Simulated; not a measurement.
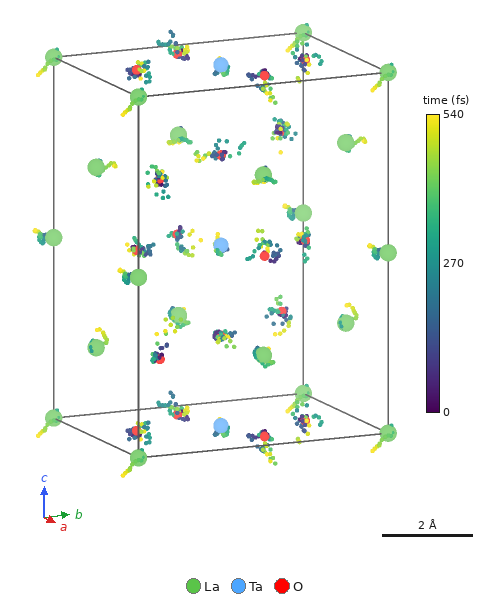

Molecular dynamics of a 22-atom cell of La₃TaO₇ (set up in Cmmm), 540 fs long. The cell was cut from the crystal with space group Cmmm. Dots mark each atom's position at evenly spaced times, coloured by time; spheres stand at the starting positions. Seen slightly off an axis in the simulation cell.

Level of theory: DFT PBE, scalar-relativistic, plane waves, PAW. Set-up: plane-wave cutoff 420 eV; k-point mesh 2 × 2 × 2; Fermi-Dirac smearing 0.17 eV; volume 1.1 times that of the reference cell; Langevin thermostat (NVT); set temperature 300 K, then to 2000 K over 360 steps; time step 1.5 fs; friction 0.02 per fs.

Describe the motion.

Answer. In the second half of the run the atoms are, in the root-mean-square, this far from where they began (common drift taken out): O 0.38 Å, La 0.34 Å, Ta 0.17 Å. Against the typical shortest distance between atoms in the first frame, about 2.1 Å these are large excursions, but over 540 fs one can't yet tell strong vibration from the start of diffusion.

The run took 42 min on 2 threads of Intel(R) Xeon(R) Platinum 8488C (Sapphire Rapids) (shared host), peak memory 1.3 GiB.
